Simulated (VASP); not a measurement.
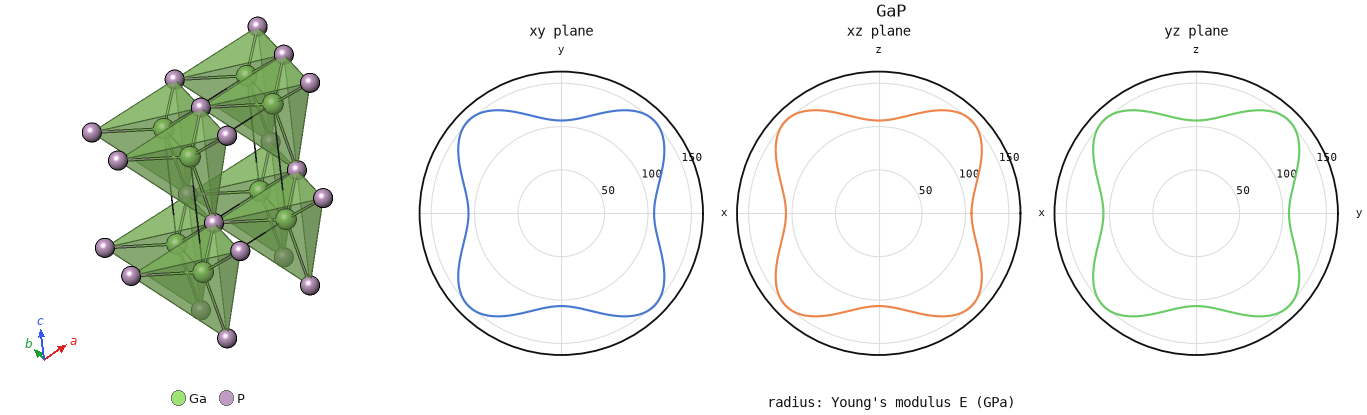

Method: plane-wave DFT, no spin polarisation; elastic constants in Voigt order on the axes of the given cell (VASP 6.6.1). Level: r2SCAN.

- k mesh: 8×8×8
- occupations: Gaussian
- smearing width: 0.03 eV
- potentials: VASP PAW PBE potentials, recommended
- wave cutoff: 600 eV
- read at: relaxed cell

The given structure:
```xyz
2
Lattice="0.0000 2.7248 2.7248 2.7248 0.0000 2.7248 2.7248 2.7248 0.0000" Properties=species:S:1:pos:R:3 pbc="T T T"
Ga    0.0000    0.0000    0.0000
P     1.3624    1.3624    1.3624
```

Caption: Young's modulus as a function of direction in the xy, xz and yz planes for GaP, space group F-43m (No. 216). The cell is drawn beside the plot.

The cell shown is the relaxed one, at which the result was read.

Over all directions E runs from 107 to 175 GPa, a ratio of 1.64. E is 107 GPa along x, y and z alike, and 175 GPa along the body diagonal x + y + z. The Hill averages are K = 89 GPa and G = 59 GPa; K/G = 1.51.

Timing: the r2SCAN elastic-constant run behind this (2 atoms in its input) took 49 min of wall time on one MPI rank of Intel Xeon Platinum 8375C (Ice Lake). The command was `mpirun -np 1 vasp_std > vasp.out`. The host was shared, so the time is rough.
